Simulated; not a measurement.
Zr3O

Input

```
crystal:
  lattice:
    - [5.2153518222, 0.0, 0.0]
    - [0.0, 5.6503126046, 0.0]
    - [0.0, -2.8251563023, 4.8933142549]
  atoms:
    - { symbol: Zr, position: [0.0, 0.0, 0.3393693575] }
    - { symbol: Zr, position: [0.5, 0.3393693575, 0.3393693575] }
    - { symbol: Zr, position: [0.0, 0.3393693575, 0.0] }
    - { symbol: Zr, position: [0.5, 0.0, 0.6606306425] }
    - { symbol: Zr, position: [0.0, 0.6606306425, 0.6606306425] }
    - { symbol: Zr, position: [0.5, 0.6606306425, 0.0] }
    - { symbol: O, position: [0.75, 0.6666666667, 0.3333333333] }
    - { symbol: O, position: [0.25, 0.3333333333, 0.6666666667] }
basis:
  ecutwfc: 420
kpoints:
  mp_grid: { grid: [7, 6, 7] }
hamiltonian:
  xc: pbe
scf:
  occupations: { method: gaussian, width: 0.1 }
output:
  forces: true
  stress: true
  eigenvalues: true
  write_density: true
  write_potential: true
  elf: true
  volumetric_format: npy
```

Launched as:

```sh
dft run input.yaml --threads 2 --pin off --max-ram 5120MiB --backend cpu --events-out ev --progress --plain --runs-dir out
```

Below, planes, directions and counts refer to the conventional cell (a = 5.65 Å, b = 5.65 Å, c = 5.22 Å, α = 90.00°, β = 90.00°, γ = 120.00°).

Space group P6₃22.

Theory: DFT PBE, scalar-relativistic, plane waves, PAW.

**Predict the valence pseudo-density and electron localisation function between the atoms.**

Zr–O (2.28 Å): the density is about 0.41 e/Å³ at the midpoint; the ELF peaks at about 0.80 in the valence shell of O, 0.6 Å from its nucleus, and drops to about 0.10 between the two atoms (no shared electron pair shows on this line).
Zr–Zr (3.24 Å): ρ is about 0.17 e/Å³ halfway; the ELF is about 0.25 at the midpoint; no localised pair shows between them.
The ELF has a maximum of about 0.75 in the space between the atoms, on no atom or two-centre bond.

**Metal or insulator at this level of theory?**

It has no gap at the Fermi level in this calculation.

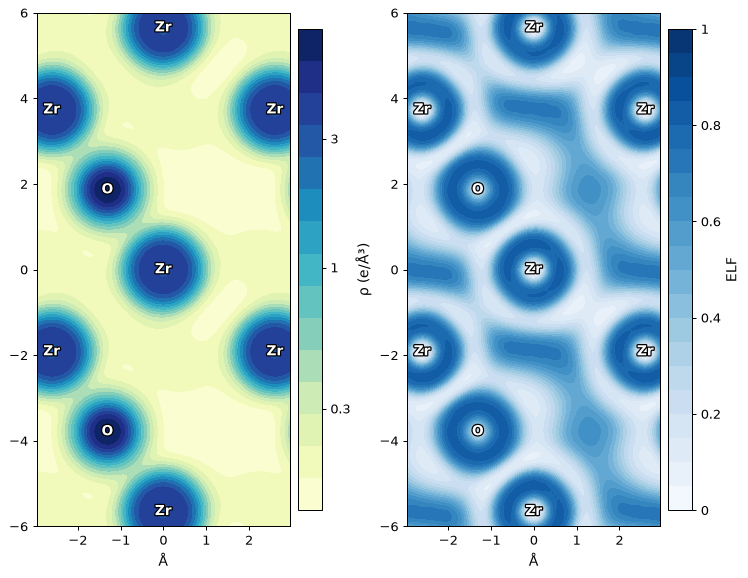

Computed valence pseudo-density and electron localisation function on the (11̄0) plane of the conventional cell, in this order. 

In a PAW calculation such maps are meaningful between the atoms, not at the nuclei.

A run of the PBE single point behind this (8 atoms in its input) took 52 s (wall time) on 2 threads of Intel Xeon Platinum 8259CL (Skylake/Cascade Lake), with a peak memory of 0.76 GiB. The host was shared, and the program was a development build.
